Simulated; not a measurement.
Take the following structure.

```
CELL_PARAMETERS angstrom
14.61924 0.00000 0.00000
0.00000 6.12405 0.00000
0.00000 0.00000 4.95644
ATOMIC_POSITIONS crystal
Cs 0.61680 0.75000 0.48200
Cs 0.38320 0.25000 0.51800
Cs 0.88320 0.25000 0.98200
Cs 0.11680 0.75000 0.01800
I 0.11801 0.25000 0.51773
I 0.88199 0.75000 0.48227
I 0.38199 0.75000 0.01773
I 0.61801 0.25000 0.98227
```

Question: Before looking at a picture, describe the arrangement of atoms.

Answer: The stoichiometry is CsI. The symmetry is that of Pnma (No. 62), on a primitive orthorhombic lattice. The cell has 8 atoms, namely 4 Cs, 4 I. Each Cs has seven I at 3.88 to 4.34 Å. Each I atom has seven Cs at 3.88 to 4.34 Å around it. The bonds build a three-dimensional framework.

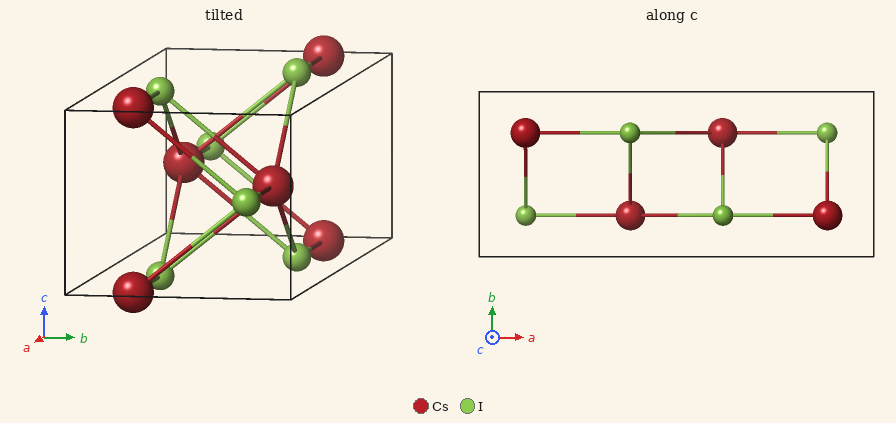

A ball-and-stick rendering, viewed slightly off an axis and along the c axis. The lines enclose the conventional unit cell; boundary atoms appear with their images. Colours: caesium red, iodine green.

Its origin is a structure listed in the Materials Project. It is drawn as it came out of a relaxation with the program, DFT PBE, scalar-relativistic, plane waves, PAW.

Timing: the PBE cell relaxation behind this (8 atoms in its input) took 3.4 min (wall time) on 2 threads of Intel Xeon Platinum 8259CL (Skylake/Cascade Lake), with a peak memory of 1.1 GiB. The host was shared, so the time is rough. The program was a development build.
